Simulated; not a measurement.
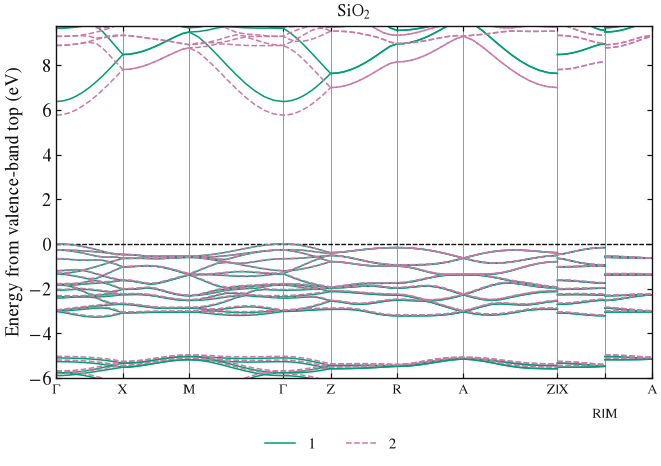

Band structures of SiO2, space group P4_12_12 (No. 92), 12 atoms in the cell (a = 4.982 Å, c = 6.963 Å (tetragonal axes)), by two methods on the same cell. Each is counted from its own valence-band top.

Which curve is which? The methods: PBE, r2SCAN.

Answer. 1 is r2SCAN; 2 is PBE. r2SCAN gives a gap of 6.37 eV along the path and PBE gives a gap of 5.76 eV along the path.

Settings. r2SCAN: built-in PAW, no spin polarisation, no spin-orbit coupling, 6×6×4 k mesh, 500 eV cutoff, Fermi-Dirac smearing of 0.05 eV. PBE: built-in PAW, no spin polarisation, no spin-orbit coupling, 6×6×4 k mesh, 420 eV cutoff, Fermi-Dirac smearing of 0.05 eV.

Bands are joined in order of energy. The cell is at 6 GPa in PBE and 2 GPa in r2SCAN. The cell was measured hot, at 340 K. LDA, GGA and most meta-GGA functionals understate gaps. The usual form of SiO2 is α-quartz. r2SCAN: the PAW data sets were made with another functional.

Wall times with 12 atoms in the input: PBE band structure, 15 s on 4 threads of Intel Xeon 6975P-C (Granite Rapids); r2SCAN band structure, 68 s on 4 threads of Intel Xeon at 2.5 GHz (Skylake/Cascade Lake). This isn't a like-for-like benchmark. The hosts were shared, so the times are rough. The program was a development build.
